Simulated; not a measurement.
## Band-structure calculation, with input and output: MnS

MnS (Fm-3m, 2 atoms in the cell), computed with DFT PBE, scalar-relativistic, plane waves, PAW, spin-polarised.

The structure derives from an entry of the Crystallography Open Database. Figures and captions count atoms from 1; the log counts them from 0 in places.

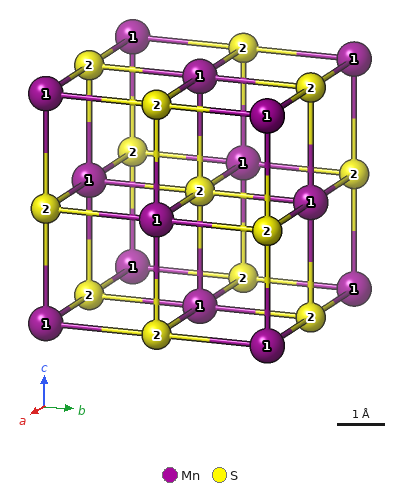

*The structure (ball-and-stick view of the cell 4 times as large as that of the calculation, set on its symmetry axes, seen slightly off an axis; atoms are numbered from 1 in the order of the input). An atom can appear more than once, as a periodic image.*

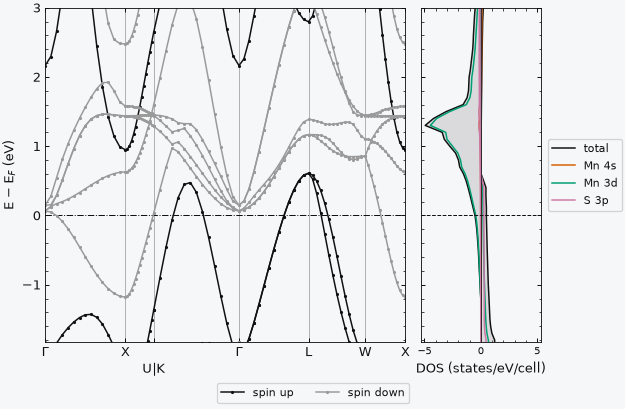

*Band structure along Γ–X–U|K–Γ–L–W–X and density of states (projected on Löwdin-orthogonalised atomic shells), with energies from the Fermi level.*

Bands cross the Fermi level: a metal at this level of theory.

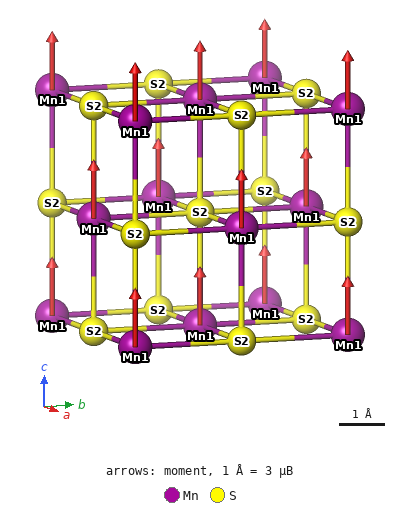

*Magnetic moments of the sites as red arrows (ball-and-stick view of the cell 4 times as large as that of the calculation, set on its symmetry axes, seen slightly off an axis; atoms are numbered from 1 in the order of the input); small moments hardly show. The run is collinear, so the axis drawn is arbitrary.*

Site moments: Mn1 (4.02 μB); S2 (0.12 μB). They are counted near the atoms and needn't add up to the moment of the cell.

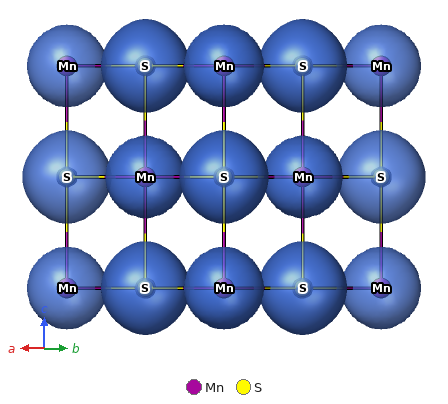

*Isosurface of the valence charge density (pseudo) at 0.5 e/Å³ (blue), seen along [110]. Sticks mark near contacts. The outline is the cell set on symmetry axes.*

At this value the density breaks into separate islands; it holds about 75 % of the electrons treated as valence (semicore included). It is pinched off along the Mn–S (2.55 Å) contacts. On the grid the lowest density along these lines, outside the cores, is 0.32 e/Å³ (Mn–S, 2.55 Å). In a PAW calculation such maps are meaningful between the atoms, not at the nuclei.

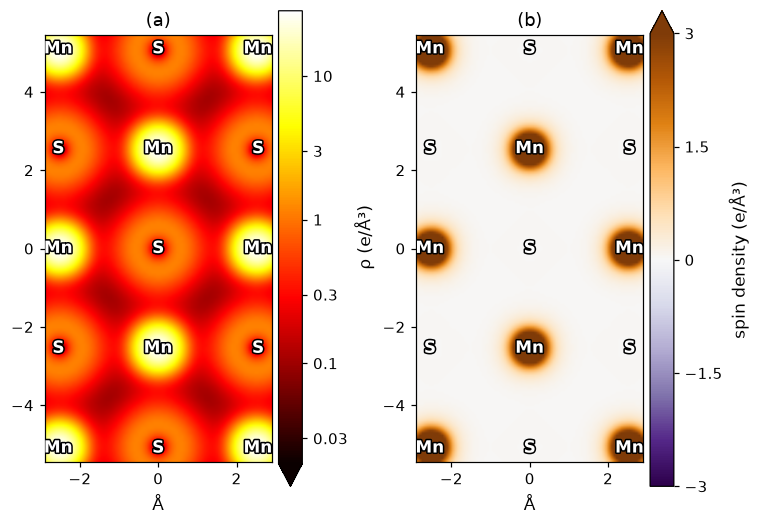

*(a) valence charge density (pseudo); (b) spin density (up minus down) on the (010) plane of the conventional cell.*

The section cuts through Mn and S sites. Mn–S (2.55 Å): the density is about 0.34 e/Å³ at the midpoint. Away from the nuclei the density in this plane falls to 0.11 e/Å³ at its lowest. The cell of the calculation (2 atoms) carries 4.5 μB net.

These pictures come from the run below.

## The input
```yaml
crystal:
  lattice:
    - [0.0, 2.5476020649, 2.5476020649]
    - [2.5476020649, 0.0, 2.5476020649]
    - [2.5476020649, 2.5476020649, 0.0]
  atoms:
    - { symbol: Mn, position: [0.0, 0.0, 0.0], spin: 4.42 }
    - { symbol: S, position: [0.5, 0.5, 0.5], spin: 0.14 }
basis:
  ecutwfc: 420
kpoints:
  mp_grid: { grid: [14, 14, 14] }
  band_path:
    path:
      - [[0.0, 0.0, 0.0], [0.5, 0.0, 0.5], [0.625, 0.25, 0.625]]
      - [[0.375, 0.375, 0.75], [0.0, 0.0, 0.0], [0.5, 0.5, 0.5], [0.5, 0.25, 0.75], [0.5, 0.0, 0.5]]
    npoints: 14
hamiltonian:
  xc: pbe
scf:
  occupations: { method: gaussian, width: 0.1 }
  n_extra_bands: 6
output:
  forces: true
  stress: true
  eigenvalues: true
  populations: true
  dos: { projected: true, de: 0.02, nscf_kmesh: { grid: [21, 21, 21] } }
  bader: true
  write_density: true
  write_potential: true
  elf: true
  volumetric_format: npy
magnetization:
  spin_polarized: true
checkpoint:
  read: start.run
  write: ck
  compress: false
  write_wavefunctions: false
  write_every: 100000
```

Launch command:
```bash
dft run input.yaml --threads 1 --pin off --max-ram 2560MiB --backend cpu --events-out ev --progress --plain --runs-dir out
```

## Output
```
Warning: checkpoint.read: spin seed differs: saved 03204cd7190f…, current dea7e27f9fd1…; the loaded state replaces the seed-built initial guess (but the starting_ns of a DFT+U solve that opens without the state's occupation matrices), so the run may converge into the producing seed's basin, or, where the symmetry group that follows from this deck's starting moments and starting_ns does not hold the saved magnetisation, lose that magnetisation at its first build. Where atoms have moved since the state was saved, this difference can also decide whether moments are moved with them. A self-consistent run of this deck without the state starts from its starting moments and, under a DFT+U term, its starting_ns
scf.n_extra_bands = 6 over 11 filled bands (N_el = 21.0): the run solves 17 bands
Engine: dft, aarch64-unknown-linux-gnu
Pseudopotentials: kind: paw
Pseudopotential: Mn, paw, valence charge 15, recommended cutoff 420 eV (normal), Mn.paw
Pseudopotential: S, paw, valence charge 6, recommended cutoff 420 eV (normal), S.paw
Functional definition: PBE
  parameter kappa = 0.804
  parameter beta = 0.06672455060314922
  exchange = pbe_x(kappa = kappa, mu = beta*pi^2/3)
  correlation = pbe_c(beta = beta)
Crystal: 2 atoms, lattice volume = 33.069 Å³
Basis set: ecut = 420 eV, 645 PW (Γ), exchange–correlation on 50×50×50 points (8 copies of the dense FFT grid, shifted against one another)
Bands: 17, of which v1, the nominal top of the filled ones, is band 11 counted from 1 (10 counted from 0)
Symmetry: 48 space group operations
Space group: Fm-3m (ITA 225), of the structure as read, at distance tolerance 3.2e-5 Å
Magnetic group: BNS 225.116 (UNI 1618), of the structure as read, at distance tolerance 3.2e-5 Å
k-points: 104 of 2744
Non-local potential: Mn, projectors of the file, l = 0: 3, l = 1: 2, l = 2: 3, l = 3: 1
Non-local potential: S, projectors of the file, l = 0: 2, l = 1: 2, l = 2: 2
PAW form: soft (Blöchl's): semilocal exchange-correlation on the pseudo side does not see the compensation charge
PAW one-centre angular grid: Mn, 590 points (default); XC on 64 Gauss nodes
PAW one-centre angular grid: S, 110 points (default); XC on 64 Gauss nodes
Initial density: read from a saved state, or passed on in memory by an earlier SCF of this step, an earlier step, the calling program or the single point that the run made first
Stability of the state it starts from, as read at its close in the collinear treatment: not read negative (Ritz values of 1 − χ₀K, real part plus size of imaginary part, from 0.41 to 0.58, by its mixing steps under the symmetry group of the SCF that read it); its run was given moments
Starting moments: Σ|m| = 4.56 μB on 2 of 2 sites; this step starts from the density that it was given
Initial wavefunctions: pseudopotential atomic-orbital guess
Functional: x = pbe(κ = 0.804, μ = 0.2195149727645171), c = pbe(β = 0.06672455060314922)
iter 1 solved again at ethr=8.08e-8 eV; its pass at ethr=3.10e-3 eV (dr2=1.70e-5 eV) is discarded
SCF iter   1: F=—  HF=-4801.848875 eV  |F-HF|=—  |Δ(HF+E_count)|=         —  Δρ=1.19e-7 (↑1.19e-7 ↓1.18e-7)  dr2=5.54e-12  dr2_m=3.16e-12  M=4.485 μB ∫|m|=4.485 μB  β_m=0.30  ethr=8.08e-8  ⟨swp⟩=3.0  Hψ=27065  notcnv=0
eigensolver tolerance schedule: the retry pair's looser diagonalisation over-reported the residual by 3062220.81 of it (diagonalisation noise at an unbounded share of the residual, at the tolerance the schedule requests for it); recorded, not acted on — ethr = c·dr2/N_el stays at c = 1.0e-1
preconditioner: auto → Kerker (q_TF=auto, 2.529 Å⁻¹)  [metal: Δε(μ)=0.022 eV  Ē_g=9.881 eV  σ=0.100 eV  W_gap=0.13  n_scr=14 (ndim 8)  ℏωp=23.3 eV  f_vac=0.000  D(μ)=0.92/eV (n_scr^D=8)]
spin=Collinear: Kerker preconditioning applied to the charge; magnetization (m = ρ↑ − ρ↓) channel mixes plain (no charge-response kernel on spin).
SCF iter   2: F=-4801.848875 eV  HF=-4801.848875 eV  |F-HF|=5.46e-12  |Δ(HF+E_count)|=   1.57e-9  Δρ=7.07e-8 (↑6.86e-8 ↓7.07e-8)  dr2=5.48e-12  dr2_m=4.86e-14  M=4.485 μB ∫|m|=4.485 μB  ethr=1.00e-12  ⟨swp⟩=8.2  Hψ=18979  notcnv=0
SCF 1 converged in 2 iterations: F = -4801.848875 eV  dr2 = 5.48e-12
  greatest PAW one-centre occupation: 1.003 electrons in one spin orbital (limit 2), on the Mn atom at site 0 (counted from 0), in its partial waves of l = 1
NSCF: frozen V_eff on 86 k-points
NSCF: frozen V_eff on 286 k-points
SCF converged after 2 iterations
Magnetization: 4.4845 μB (12.7423 up, 8.2577 down)
Absolute magnetization: 4.4853 μB (∫|ρ↑−ρ↓|, with the PAW one-centre terms)
Spin contamination: 0.0406 ħ² per cell (⟨S²⟩ above its minimum at these occupations)
Per-site moments (μB) at R_I (Å): [(4.018178479427182, 1.05088585177125), (0.12296651099309892, 1.05088585177125)]
Free energy (F): -4801.848875 eV
Harris-Foulkes:  -4801.848875 eV  (|F-HF|=5.46e-12)
Internal energy: -4801.844259 eV  (E = F + TS)
E sigma→0 (E₀):  -4801.846567 eV
Entropy (-TS):   -0.004616 eV (-2.308 meV/atom)
Fermi energy:    11.377055 eV
--- Per-component energies (eV) ---
  E_band       = -278.286829
  E_kinetic    = 407.871305
  E_local      = -2389.508595  (includes V_loc(G=0)·N_el)
  E_nonlocal   = 279.986248
  E_hartree    = 983.599445
  E_xc         = -208.795932
  E_vxc        = -230.300576  (∫ρ·V_xc dr)
  E_paw        = -1906.887205  (= ΣΔE_a)
  E_vpaw       = -313.534237  (= ΣTr[D̂ρ^β])
  E_aug_tail   = -0.000008  (compensation charges beyond the density's cutoff)
  E_ewald      = -1968.109517
  E_smearing   = -0.004616  (= −TS)
  E_closure    = -0.000000  (closes the sum)
  Σ components = -4801.848875   (vs F -4801.848875, Δ=0.00e0)
--- Forces (eV/Å), atoms counted from 1 ---
  atom   1  Mn    -0.00000000     0.00000000     0.00000000
  atom   2  S      0.00000000    -0.00000000     0.00000000
  max |Σ_I F_I| component: 9.47e-30 eV/Å
--- Stress (GPa, compression-positive) ---
       -0.027494       0.000000      -0.000000
        0.000000      -0.027494       0.000000
       -0.000000      -0.000000      -0.027494
  P = ⅓ Tr σ = -0.0275 GPa (-0.275 kbar)
--- Band table (eV; the first three rows and the last of 208) ---
  k-point 0 ↑: bands = ["-70.4632", "-39.2146", "-39.2146", "-39.2146", "-3.7391", "7.9629", "7.9629", "7.9629", "8.0665", "8.0665", "9.3534", "9.3534", "9.3534", "13.5414", "19.9707", "19.9707", "19.9707"]
  k-point 1 ↑: bands = ["-70.4632", "-39.2152", "-39.2147", "-39.2147", "-3.6818", "7.8150", "7.8345", "7.8345", "8.0107", "8.0107", "9.1308", "9.5950", "9.5950", "13.8999", "19.4649", "19.9656", "19.9656"]
  k-point 2 ↑: bands = ["-70.4631", "-39.2168", "-39.2149", "-39.2149", "-3.5144", "7.2575", "7.4373", "7.4373", "8.0829", "8.0829", "8.8469", "10.0849", "10.0849", "14.6460", "18.7136", "19.7523", "19.7523"]
  k-point 103 ↓: bands = ["-66.0238", "-34.8698", "-34.8680", "-34.8651", "-1.7534", "5.9669", "6.4431", "6.8913", "11.9619", "12.4438", "12.4641", "12.8173", "12.8346", "16.9171", "18.9343", "19.6616", "19.7073"]
--- Löwdin populations: 2 sites ---
  site symbol       q [e]    m [muB]
     0     Mn     14.0584     4.2595
     1      S      6.7799     0.1949
  spilling = 0.007699 (of n_electrons = 21.000000)
--- Bader charges: 2 sites ---
  site symbol  charge [e]  shift [e]    m [muB]
     0     Mn      1.1467     0.0017     4.2038
     1      S     -1.1467     0.0017     0.2807
  estimated error of the sums over rays = 4.4e-4 e
```

## Key numbers

| quantity | value |
| --- | --- |
| outcome | converged |
| space group (tolerance 0.01 Å) | Fm-3m (225) |
| electrons treated | 21 |
| free energy | −4801.8489 eV |
| Fermi energy | 11.377 eV |
| gap on the k-point mesh | none (metallic) |
| net moment of the cell | 4.48 μB |
| integrated absolute moment | 4.49 μB |
| pressure | −0.03 GPa |
| largest force (length of the vector) | under 0.001 eV/Å |
| hardware | 1 thread of Arm Neoverse V1, 24 GiB of memory available, shared host |
| wall time | 25 s |
| peak memory | 0.39 GiB |

## Notes

Warnings of the run: no lower state was ruled out.
